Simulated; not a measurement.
# AlCu₃: 8 runs along one coordinate

System: AlCu₃ (4 atoms in the cell).
Method: DFT r2SCAN, scalar-relativistic, plane waves, PAW, no spin polarisation.

The 8 runs differ only in the geometry, by a shift of atoms along one path in a fixed cell. The shift s is measured from run 5: Cu4 moves along the Cartesian direction (0.00, −1.00, 0.00), and Cu3 with it in fixed proportion. The structure derives from a Materials Project entry.

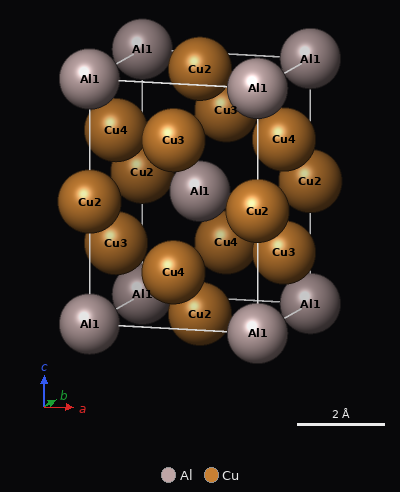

Figure 1. The structure of run 5 (spheres-only view of the cell 2 times as large as that of the calculation, set on its symmetry axes, seen slightly off an axis; atoms are numbered from 1 in the order of the input).

**Input of run 5**
```yaml
crystal:
  lattice:
    - [0.0, 2.8906715113, 2.8906715113]
    - [2.8906715113, 0.0, 2.8906715113]
    - [2.8906715113, 2.8906715113, 0.0]
  atoms:
    - { symbol: Al, position: [0.0, 0.0, 0.0] }
    - { symbol: Cu, position: [0.5, 0.5, 0.5] }
    - { symbol: Cu, position: [0.2694591464, 0.2305408536, 0.2694591464] }
    - { symbol: Cu, position: [0.7305408536, 0.7694591464, 0.7305408536] }
basis:
  ecutwfc: 500
kpoints:
  mp_grid: { grid: [14, 14, 14] }
hamiltonian:
  xc: r2scan
scf:
  occupations: { method: gaussian, width: 0.15 }
output:
  forces: true
  stress: true
  eigenvalues: true
```

Command:
```bash
dft run input.yaml --threads 2 --pin off --max-ram 5120MiB --backend cpu --events-out ev --progress --plain --runs-dir out
```

Lattice vectors (Å) and fractional positions of run 5:
```
   0.000000    2.890672    2.890672
   2.890672    0.000000    2.890672
   2.890672    2.890672    0.000000
Al  0.000000  0.000000  0.000000
Cu  0.500000  0.500000  0.500000
Cu  0.269459  0.230541  0.269459
Cu  0.730541  0.769459  0.730541
```

Run 4 differs from it as follows:
```diff
-    - { symbol: Cu, position: [0.2694591464, 0.2305408536, 0.2694591464] }
-    - { symbol: Cu, position: [0.7305408536, 0.7694591464, 0.7305408536] }
+    - { symbol: Cu, position: [0.2629727642, 0.2370272358, 0.2629727642] }
+    - { symbol: Cu, position: [0.7370272358, 0.7629727642, 0.7370272358] }
```

**Results, with one run withheld**

| run | shift s of Cu4 (Å) | free energy per atom, from the lowest run given (meV) | pressure (GPa) | force along the path (eV/Å) |
| --- | --- | --- | --- | --- |
| 1 | −0.4125 | 177.40 | 9.32 | 5.987 |
| 2 | −0.2625 | 34.94 | 2.12 | 2.110 |
| 3 | −0.0750 | 0.00 | 0.17 | −0.467 |
| 4 | −0.0375 | ? | ? | ? |
| 5 | 0.0000 | 18.10 | 1.19 | −1.497 |
| 6 | 0.0750 | 57.98 | 3.35 | −2.825 |
| 7 | 0.1125 | 88.33 | 4.93 | −3.676 |
| 8 | 0.1500 | 127.48 | 6.90 | −4.710 |

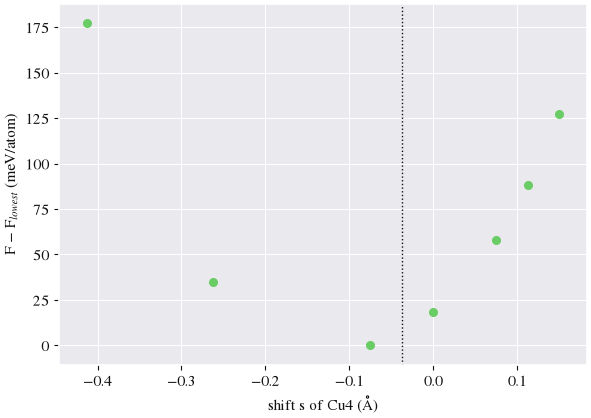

Figure 2. Free energy per atom of the runs given; the dotted line marks run 4.

Fit the runs given and predict run 4.

A cubic polynomial in the coordinate, fitted to the 7 runs given, misses them by at most 4.05 meV per atom. With x = s + 0.0589, it reads F = −1.0771 + 215.47 x + 1914 x² − 332.66 x³ (meV per atom). At run 4 it gives 4.41 meV per atom, and the run itself gives 6.65. The slope of the fit gives a force −dF/ds of −1.188 eV/Å along the path (summed over the atoms that move), and the printed forces give −0.957 eV/Å. The fit has its minimum at s = −0.1144 Å.

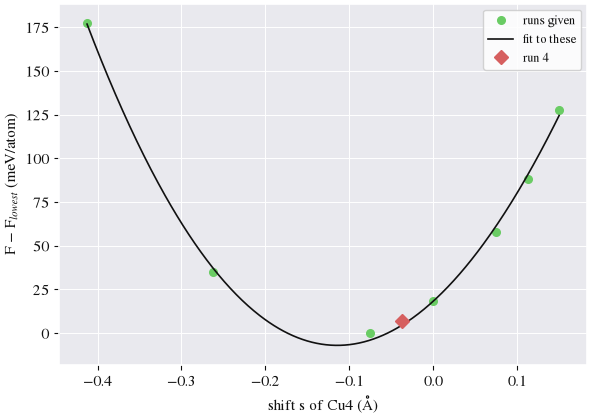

Figure 3. The fit and the withheld run.

**Output, shortened to warnings, some set-up lines, iterations and results (run 4)**
```
Basis set: ecut = 500 eV, 1243 PW (Γ), exchange–correlation on 120×120×120 points (64 copies of the dense FFT grid, shifted against one another)
Symmetry: 8 space group operations
k-points: 428 of 2744
Initial density: superposition of atomic densities (neutral atoms: chi_scale 0, normalization atom), corrected by the library's trained network
[...]
SCF iter   1: F=—  HF=-20434.887808 eV  |F-HF|=—  |Δ(HF+E_count)|=         —  Δρ=3.77e-2  dr2=4.17e-1  dr2_τ=7.67e-3  ethr=1.77e-3  ⟨swp⟩=5.0  Hψ=52387  notcnv=0  defer=16
SCF iter   2: F=—  HF=-20434.861956 eV  |F-HF|=—  |Δ(HF+E_count)|=   2.59e-2  Δρ=1.41e-2  dr2=3.96e-2  dr2_τ=3.53e-3  ethr=6.94e-4  ⟨swp⟩=2.0  Hψ=27888  notcnv=0  defer=545
SCF iter   3: F=—  HF=-20434.830429 eV  |F-HF|=—  |Δ(HF+E_count)|=   3.15e-2  Δρ=7.98e-3  dr2=2.65e-2  dr2_τ=1.12e-4  ethr=6.60e-5  ⟨swp⟩=2.0  Hψ=28989  notcnv=0  defer=545
SCF iter   4: F=—  HF=-20434.824077 eV  |F-HF|=—  |Δ(HF+E_count)|=   6.35e-3  Δρ=3.06e-3  dr2=3.43e-3  dr2_τ=3.19e-5  ethr=4.42e-5  ⟨swp⟩=1.4  Hψ=19347  notcnv=0  defer=543
SCF iter   5: F=—  HF=-20434.823498 eV  |F-HF|=—  |Δ(HF+E_count)|=   5.79e-4  Δρ=1.49e-3  dr2=6.86e-4  dr2_τ=9.35e-6  ethr=5.72e-6  ⟨swp⟩=2.0  Hψ=21578  notcnv=0  defer=543
SCF iter   6: F=—  HF=-20434.823866 eV  |F-HF|=—  |Δ(HF+E_count)|=   3.68e-4  Δρ=7.17e-4  dr2=2.41e-4  dr2_τ=2.23e-6  ethr=1.14e-6  ⟨swp⟩=2.0  Hψ=20105  notcnv=0  defer=543
SCF iter   7: F=—  HF=-20434.823923 eV  |F-HF|=—  |Δ(HF+E_count)|=   5.62e-5  Δρ=2.25e-4  dr2=3.26e-5  dr2_τ=2.13e-7  ethr=4.02e-7  ⟨swp⟩=2.0  Hψ=22562  notcnv=0  defer=543
SCF iter   8: F=—  HF=-20434.823915 eV  |F-HF|=—  |Δ(HF+E_count)|=   7.58e-6  Δρ=5.57e-5  dr2=1.53e-6  dr2_τ=9.27e-9  ethr=5.44e-8  ⟨swp⟩=2.0  Hψ=22594  notcnv=0  defer=543
SCF iter   9: F=-20434.823915 eV  HF=-20434.823915 eV  |F-HF|=4.81e-8  |Δ(HF+E_count)|=   3.86e-7  Δρ=1.49e-5  dr2=7.17e-8  dr2_τ=3.60e-10  ethr=1.67e-10  ⟨swp⟩=7.0  Hψ=69647 …
SCF 1 converged in 9 iterations: F = -20434.823915 eV  dr2 = 7.17e-8
SCF converged after 9 iterations
Free energy (F): -20434.823915 eV
Harris-Foulkes:  -20434.823915 eV  (|F-HF|=4.81e-8)
Internal energy: -20434.811604 eV  (E = F + TS)
E sigma→0 (E₀):  -20434.817759 eV
Entropy (-TS):   -0.012311 eV (-3.078 meV/atom)
Fermi energy:    15.237951 eV
--- Per-component energies (eV) ---
  E_band       = -1236.734157
  E_kinetic    = 924.374746
  E_local      = -13946.935320  (includes V_loc(G=0)·N_el)
  E_nonlocal   = 1192.342710
  E_hartree    = 6222.683801
  E_xc         = -290.066574
  E_vxc        = -408.797064  (∫ρ·V_xc dr)
  E_paw        = -5504.856413  (= ΣΔE_a)
  E_vpaw       = -1471.912567  (= ΣTr[D̂ρ^β])
  E_aug_tail   = 0.000438  (compensation charges beyond the density's cutoff)
  E_vtau       = 28.829199  (kinetic-family band-sum trace: ∫τ·v_τ [+ j·A + Jᵃ·Aᵃ] dr)
  E_ewald      = -9031.391560
  E_core_change = -0.963432  (= ΣΔE_core)
  E_smearing   = -0.012311  (= −TS)
  E_closure    = -0.000000  (closes the sum)
  Σ components = -20434.823915   (vs F -20434.823915, Δ=0.00e0)
--- Forces (eV/Å), atoms counted from 1 ---
  atom   1  Al    -0.00000000     0.00000000    -0.00000000
  atom   2  Cu     0.00000000     0.00000000     0.00000000
  atom   3  Cu     0.00000000    -0.47865208     0.00000000
  atom   4  Cu     0.00000000     0.47865208     0.00000000
  max |Σ_I F_I| component: 1.39e-17 eV/Å
--- Stress (GPa, compression-positive) ---
        0.532456      -0.000000      -0.015120
       -0.000000       0.580222       0.000000
       -0.015120       0.000000       0.532456
  P = ⅓ Tr σ = 0.5484 GPa (5.484 kbar)
```

Run times: 8 timed runs behind this (r2SCAN single point; inputs of 4 atoms) needed 83 to 93 s of wall time each (median 89 s), on 2 threads of Intel Xeon at 2.5 GHz (Skylake/Cascade Lake). The hosts were shared, and the program was a development build.
